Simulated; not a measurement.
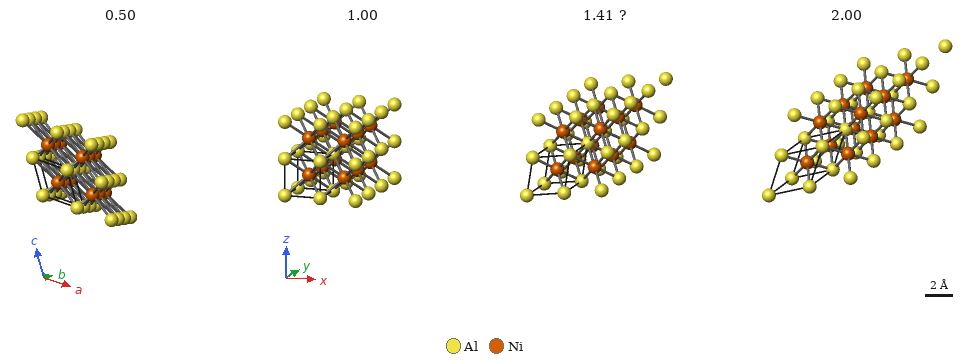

Energy scan for a crystal of AlNi (Pm-3m), in which the ratio of the cell's length along [111] to its lengths across, counted as 1 for the reference, is changed at fixed volume (a trigonal path), with the atoms kept at their fractional coordinates. x, y and z are the Cartesian axes of the input. Style: ball-and-stick. Shown: the cell of the calculation, repeated 2 × 3 × 2 with one cell outlined, slightly off an axis.

All numbers below come from an electronic-structure code, DFT PBE, scalar-relativistic, plane waves, PAW. Settings: plane-wave cutoff 420 eV; k-point mesh 22 × 22 × 22; occupations gaussian; smearing width 0.15 eV; no spin polarisation. Energies (free energies at the smearing named) are counted from the relaxed crystal.

```
axial ratio over its reference value  E − E(ref) (meV/atom)
                                0.50                   5978
                                0.60                   2795
                                0.71                   1064
                                0.85                    193
                                0.93                     34
                                1.00                      0
                                1.08                     31
                                1.20                    150
                                1.41                      ?
                                1.70                    709
                                2.00                    785
```

Question: Fill in the missing row.

Answer: A straight line between the two neighbours gives 385 meV/atom. A cubic through the four nearest rows (1.08, 1.20, 1.70, 2.00) gives, with Lagrange weights, (−0.5249)(31) + (1.1763)(150) + (0.4396)(709) + (−0.0910)(785) = 400 meV/atom. The calculation gives 416 meV/atom, so the cubic is 16 meV/atom too low and the straight line 31 meV/atom too low, as the curve bends downwards here.

The whole profile:

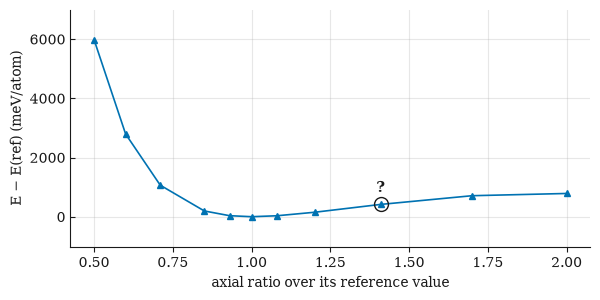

Time and hardware: 11 of the runs behind this (PBE single point; inputs of 2 atoms) took 1.9 to 9.2 s of wall time each (median 5.9 s), on one thread of AMD EPYC 9R45 (Zen 5). Launch command: `dft run input.yaml --threads 1 --pin off --max-ram 2560MiB --backend cpu --events-out ev --progress --plain --runs-dir out`. The hosts were shared with other jobs. The program was a development build.
